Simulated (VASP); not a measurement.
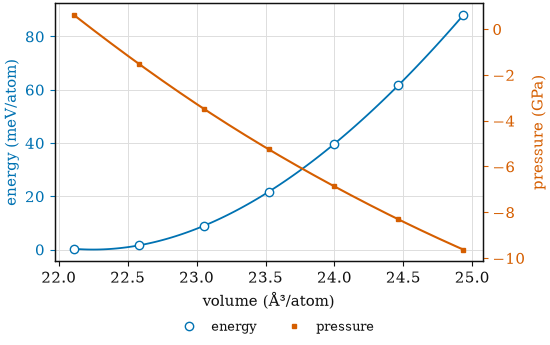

Plotted: energy and pressure against volume for Hf, space group Im-3m (No. 229).

Cell as given: a = 3.126 Å, b = 3.126 Å, c = 3.126 Å, α = 109.47°, β = 109.47°, γ = 109.47°; 1 atom.

Calculation (VASP 6.6.1): plane-wave DFT, no spin polarisation; energies at scaled volumes of the given cell, shape and fractions fixed, counted from the fit's minimum, third-order Birch-Murnaghan fit. Level: PBE.

- k mesh: 10×10×10
- occupations: Fermi–Dirac
- smearing width: 0.05 eV
- potentials: VASP PAW PBE potentials, recommended
- wave cutoff: 520 eV

Give the values behind the plot as a table.

```tsv
volume (Å³/atom)	energy (meV/atom)	pressure (GPa)
22.11	0.28	0.61
22.58	1.59	-1.52
23.05	8.90	-3.48
23.52	21.69	-5.25
23.99	39.44	-6.85
24.46	61.68	-8.31
24.93	87.98	-9.63
```

Wall time of the runs: PBE single point, 5.4 s; PBE equation of state (7 runs), 7.9 to 60 s each. They ran on one MPI rank of Intel Xeon Platinum 8488C (Sapphire Rapids). This isn't a like-for-like benchmark. The hosts were shared with other jobs.
